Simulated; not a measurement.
# W: 5 runs along one coordinate

System: W (4 atoms in the cell).
Method: Kohn-Sham DFT of a periodic cell, PBEsol, all-electron LAPW, scalar-relativistic, no spin polarisation.

The 5 runs differ only in the geometry, by a strain of the cell at fixed fractional positions. Against run 3, the strain is εxy = η. The structure derives from a Materials Project entry.

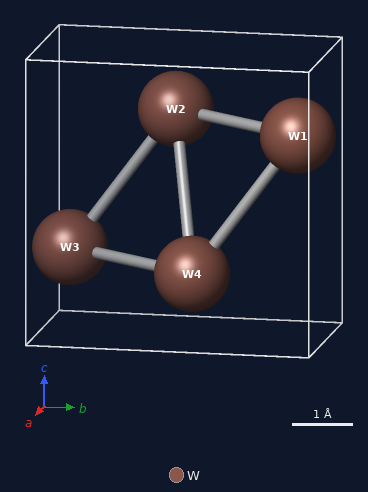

Figure 1. The structure of run 3 (ball-and-stick view of the cell of the calculation, seen slightly off an axis; atoms are numbered from 1 in the order of the input). An atom can appear more than once, as a periodic image.

**Input of run 3**
```yaml
crystal:
  lattice:
    - [2.809662, 0.0, 0.0]
    - [0.0, 4.86387, 0.0]
    - [0.0, 0.0, 4.923695]
  atoms:
    - { symbol: W, position: [0.793172, 0.936843, 0.75] }
    - { symbol: W, position: [0.206828, 0.436843, 0.75] }
    - { symbol: W, position: [0.206828, 0.063157, 0.25] }
    - { symbol: W, position: [0.793172, 0.563157, 0.25] }
kpoints:
  mp_grid: { grid: [9, 6, 6] }
scf:
  occupations: { method: fermi_dirac, width: 0.05 }
hamiltonian:
  xc: pbesol
  pseudopotentials: { kind: all_electron, lapw: { basis_error: 0.002 } }
output:
  forces: true
  stress: true
  eigenvalues: true
```

Command:
```bash
dft run input.yaml --threads 2 --pin off --max-ram 8192MiB --backend cpu --events-out ev --progress --plain --runs-dir out
```

Lattice vectors (Å) and fractional positions of run 3:
```
   2.809662    0.000000    0.000000
   0.000000    4.863870    0.000000
   0.000000    0.000000    4.923695
W   0.793172  0.936843  0.750000
W   0.206828  0.436843  0.750000
W   0.206828  0.063157  0.250000
W   0.793172  0.563157  0.250000
```

Run 4 differs from it as follows:
```diff
-    - [2.809662, 0.0, 0.0]
-    - [0.0, 4.86387, 0.0]
+    - [2.809662, 0.02809662, 0.0]
+    - [0.0486387, 4.86387, 0.0]
```

**Results, with one run withheld**

```csv
run,strain parameter η (%),"free energy per atom, from the lowest run given (meV)",pressure (GPa)
1,−2.0000,0.00,−10.48
2,−1.0000,2.25,−10.57
3,0.0000,3.13,−10.58
4,1.0000,?,?
5,2.0000,0.00,−10.48
```

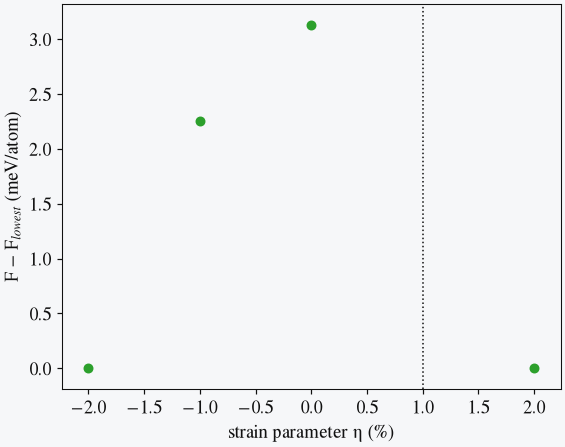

Figure 2. Free energy per atom of the runs given; the dotted line marks run 4.

Fit the runs given and predict run 4.

A quadratic polynomial in the coordinate, fitted to the 4 runs given, misses them by at most 0.06 meV per atom. With x = η + 0.2500, it reads F = 3.0373 + 0.39391 x − 0.77364 x² (meV per atom). At run 4 it gives 2.32 meV per atom, and the run itself gives 2.25. The fit has no minimum inside this range.

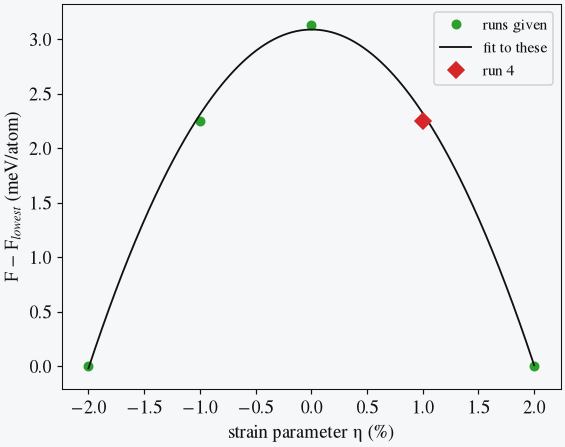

Figure 3. The fit and the withheld run.

**Output, shortened to warnings, some set-up lines, iterations and results (run 4)**
```
Basis set: ecut = 281.62480097605066 eV, 731 PW (Γ), exchange–correlation at level 2
Symmetry: 4 space group operations
k-points: 112 of 324
Initial density: superposition of atomic densities (chi_scale 0.1, normalization cell)
[...]
SCF iter   1: F=—  HF=-1756294.685606 eV  |F-HF|=—  |Δ(HF+E_count)|=         —  Δρ=4.04e-2  dr2=7.58e-1  ethr=4.30e-4  ⟨swp⟩=2.8  Hψ=70733  notcnv=0
SCF iter   2: F=—  HF=-1756293.939171 eV  |F-HF|=—  |Δ(HF+E_count)|=   7.46e-1  Δρ=2.25e-2  dr2=2.91e-1  ethr=4.30e-4  ⟨swp⟩=2.0  Hψ=36965  notcnv=0
SCF iter   3: F=—  HF=-1756293.857161 eV  |F-HF|=—  |Δ(HF+E_count)|=   8.20e-2  Δρ=1.35e-2  dr2=1.17e-1  ethr=1.66e-4  ⟨swp⟩=2.0  Hψ=35061  notcnv=0
SCF iter   4: F=—  HF=-1756293.820156 eV  |F-HF|=—  |Δ(HF+E_count)|=         —  Δρ=7.30e-3  dr2=3.90e-2  ethr=6.67e-5  ⟨swp⟩=2.0  Hψ=35076  notcnv=0
SCF iter   5: F=—  HF=-1756293.816555 eV  |F-HF|=—  |Δ(HF+E_count)|=   3.60e-3  Δρ=1.69e-3  dr2=1.98e-3  ethr=1.13e-6  ⟨swp⟩=2.0  Hψ=58349  notcnv=0
SCF iter   6: F=—  HF=-1756293.816698 eV  |F-HF|=—  |Δ(HF+E_count)|=   1.43e-4  Δρ=5.75e-4  dr2=3.05e-4  ethr=1.13e-6  ⟨swp⟩=2.0  Hψ=35053  notcnv=0
SCF iter   7: F=—  HF=-1756293.816681 eV  |F-HF|=—  |Δ(HF+E_count)|=   1.72e-5  Δρ=4.31e-4  dr2=2.65e-4  ethr=1.73e-7  ⟨swp⟩=2.0  Hψ=35053  notcnv=0
SCF iter   8: F=—  HF=-1756293.816636 eV  |F-HF|=—  |Δ(HF+E_count)|=   4.46e-5  Δρ=2.04e-4  dr2=3.52e-5  ethr=1.50e-7  ⟨swp⟩=2.0  Hψ=35053  notcnv=0
SCF iter   9: F=—  HF=-1756293.816626 eV  |F-HF|=—  |Δ(HF+E_count)|=   1.01e-5  Δρ=7.64e-5  dr2=5.49e-6  ethr=2.00e-8  ⟨swp⟩=2.0  Hψ=35053  notcnv=0
SCF iter  10: F=—  HF=-1756293.816625 eV  |F-HF|=—  |Δ(HF+E_count)|=   8.99e-7  Δρ=2.38e-5  dr2=5.11e-7  ethr=3.12e-9  ⟨swp⟩=2.0  Hψ=35053  notcnv=0
SCF iter  11: F=-1756293.816625 eV  HF=-1756293.816625 eV  |F-HF|=5.82e-8  |Δ(HF+E_count)|=   1.37e-7  Δρ=8.93e-6  dr2=4.63e-8  ethr=2.90e-10  ⟨swp⟩=2.0  Hψ=35053  notcnv=0
SCF 1 converged in 11 iterations: F = -1756293.816625 eV  dr2 = 4.63e-8
SCF converged after 11 iterations
Free energy (F): -1756293.816625 eV
Harris-Foulkes:  -1756293.816625 eV  (|F-HF|=5.82e-8)
Internal energy: -1756293.789739 eV  (E = F + TS)
E sigma→0 (E₀):  -1756293.803182 eV
Entropy (-TS):   -0.026886 eV (-6.722 meV/atom)
Fermi energy:    26.831116 eV
--- Per-component energies (eV) ---
  E_band       = -17726.557245
  E_kinetic    = 1966772.060026
  E_xc         = -34812.147479
  E_electrostatic = -3688253.702285  (all electrons and nuclei)
  E_smearing   = -0.026886  (= −TS)
  E_closure    = 0.000000  (closes the sum)
  E_atoms      = -1756246.848739  (free atoms, spherical and without spin; not in F)
  Σ components = -1756293.816625   (vs F -1756293.816625, Δ=0.00e0)
  Basis errors (estimates in eV, not in F): energy 5.9e-4 per atom: plane waves 5.1e-4 (2.8e-4 summed), levels above the bands 6.9e-112, relativity 1.3e-7, radial functions 7.8e-5, core shells 5.5e-8; eigenvalues (radial functions only) 1.4e-6; not estimated: angular momenta, meshes, grids; target …
--- Forces (eV/Å), atoms counted from 1 ---
  atom   1  W     -0.01351849    -0.08969491     0.00000000
  atom   2  W      0.05775732     0.21265272     0.00000000
  atom   3  W      0.01351849     0.08969491     0.00000000
  atom   4  W     -0.05775732    -0.21265272     0.00000000
  max |Σ_I F_I| component: 0.00e0 eV/Å
--- Stress (GPa, compression-positive) ---
      -10.080613       0.705217       0.000000
        0.705217     -10.974579       0.000000
        0.000000       0.000000     -10.662799
  P = ⅓ Tr σ = -10.5727 GPa (-105.727 kbar)
```

Notes: Spin–orbit coupling is left out, which matters for W.

Timing: 5 timed runs behind this (PBEsol single point; inputs of 4 atoms) needed 80 s to 2.2 min of wall time each (median 2.1 min), on 2 threads of Arm Neoverse V2. The hosts were shared, so the times are rough. The program was a development build.
